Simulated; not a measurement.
System: CoSbS.

The calculation's input:

```
crystal:
  lattice:
    - [5.842, 0.0, 0.0]
    - [0.0, 5.951, 0.0]
    - [0.0, 0.0, 11.666]
  atoms:
    - { symbol: Co, position: [0.0136, 0.1657, 0.3841] }
    - { symbol: Co, position: [0.4864, 0.8343, 0.8841] }
    - { symbol: Co, position: [0.5136, 0.3343, 0.6159] }
    - { symbol: Co, position: [0.9864, 0.6657, 0.1159] }
    - { symbol: Co, position: [0.9864, 0.8343, 0.6159] }
    - { symbol: Co, position: [0.5136, 0.1657, 0.1159] }
    - { symbol: Co, position: [0.4864, 0.6657, 0.3841] }
    - { symbol: Co, position: [0.0136, 0.3343, 0.8841] }
    - { symbol: Sb, position: [0.118, 0.05, 0.18] }
    - { symbol: Sb, position: [0.382, 0.95, 0.68] }
    - { symbol: Sb, position: [0.618, 0.45, 0.82] }
    - { symbol: Sb, position: [0.882, 0.55, 0.32] }
    - { symbol: Sb, position: [0.882, 0.95, 0.82] }
    - { symbol: Sb, position: [0.618, 0.05, 0.32] }
    - { symbol: Sb, position: [0.382, 0.55, 0.18] }
    - { symbol: Sb, position: [0.118, 0.45, 0.68] }
    - { symbol: S, position: [0.8667, 0.3095, 0.0659] }
    - { symbol: S, position: [0.6333, 0.6905, 0.5659] }
    - { symbol: S, position: [0.3667, 0.1905, 0.9341] }
    - { symbol: S, position: [0.1333, 0.8095, 0.4341] }
    - { symbol: S, position: [0.1333, 0.6905, 0.9341] }
    - { symbol: S, position: [0.3667, 0.3095, 0.4341] }
    - { symbol: S, position: [0.6333, 0.8095, 0.0659] }
    - { symbol: S, position: [0.8667, 0.1905, 0.5659] }
basis:
  ecutwfc: 420
kpoints:
  mp_grid: { grid: [6, 6, 4] }
hamiltonian:
  xc: pbe
scf:
  occupations: { method: gaussian, width: 0.02 }
output:
  forces: true
  stress: true
  eigenvalues: true
  write_density: true
  write_potential: true
  elf: true
  volumetric_format: npy
relax:
  adjacent_minimum: "off"
  f_tol: 0.005
  max_steps: 80
  cell: { stress_tol: 0.05 }
```

Run with:

```sh
dft run input.yaml --threads 8 --pin off --max-ram 22528MiB --backend cpu --events-out ev --progress --plain --runs-dir out
```

Below, planes, directions and counts refer to the conventional cell (a = 5.84 Å, b = 5.97 Å, c = 11.70 Å, α = 90.00°, β = 90.00°, γ = 90.00°).

The fields are those of the relaxed geometry.

Space group Pbca; computed without spin polarisation.

These are results of an electronic-structure code, DFT PBE, scalar-relativistic, plane waves, PAW, not measurements.

> What can the converged valence pseudo-density and electron localisation function tell about the bonding?

Sb–S (2.55 Å): the density is about 0.49 e/Å³ at the midpoint; the ELF peaks at about 0.90 in the valence shell of S, 0.8 Å from its nucleus, and is about 0.60 at the midpoint.

> Does the calculation give a band gap?

It is gapped, with a Kohn–Sham gap of 0.38 eV at the computed k-points, an upper bound to the gap of this method.

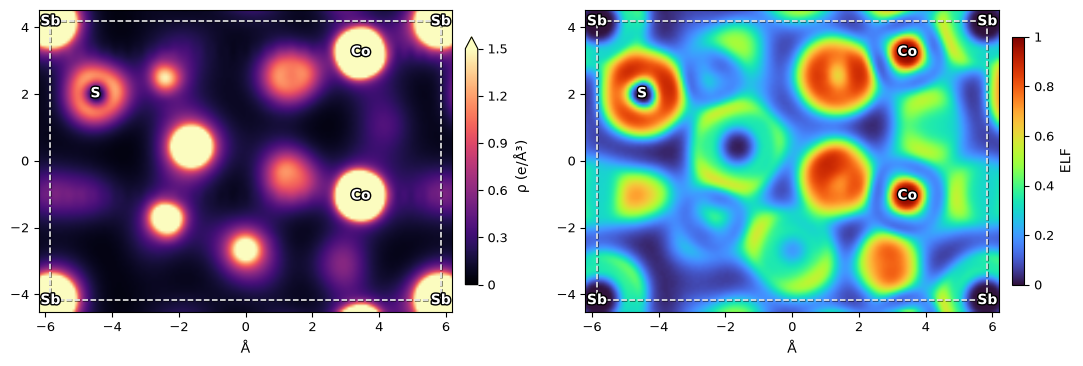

Computed valence pseudo-density and electron localisation function on the (11̄0) plane of the conventional cell, in this order. Atoms just off the plane (Co, 0.6 Å away, Sb, 0.4 Å away and S, 0.5 Å away) can leave unmarked features too.

Core electrons are frozen (PAW), and the valence fields are smoothed inside the atomic spheres.

A run of the PBE cell relaxation behind this (24 atoms in its input) took 3.4 min of wall time on 8 threads of AMD EPYC 7R43 (Zen 3), with a peak memory of 4.6 GiB. The host was shared with other jobs. The program was a development build.
